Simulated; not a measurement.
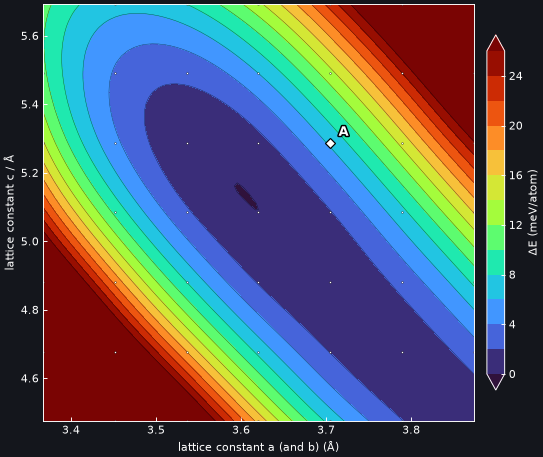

Na (I4/mmm, No. 139; 1 atom in the cell). The energy is mapped over the lattice constants a and c of the conventional cell. Coordinates scanned: (1) lattice constant a (and b); (2) lattice constant c. Nothing is relaxed (symmetry fixes all fractional coordinates). The grid has 7 × 7 points. Points are written as (first, second). Energies: meV/atom, counted from the lowest grid point. These are results of DFT LDA, scalar-relativistic, plane waves, PAW, not measurements. Settings: cutoff 520 eV, k-mesh 18×18×18, gaussian smearing 0.15 eV, no spin polarisation.

The picture shows filled contours, dots at the grid points, one colour for all values above the top of the scale, the point A. Between grid points the surface is interpolated.

Which way does the force act at A, and how strong is it?

Answer. A, at (3.705 Å, 5.287 Å), is not a stationary point. The computed force is 79 meV/atom for each Å towards smaller values of lattice constant a (and b) and 28 meV/atom for each Å towards smaller values of lattice constant c.

Run time: the run behind this took 12 min of wall time on one thread of Arm Neoverse N1. Launch command: `dft run input.yaml --threads 1 --pin off --max-ram 2048MiB --backend cpu --events-out ev --progress --plain --runs-dir out`. The host was shared, so the time is rough. The program was a development build.
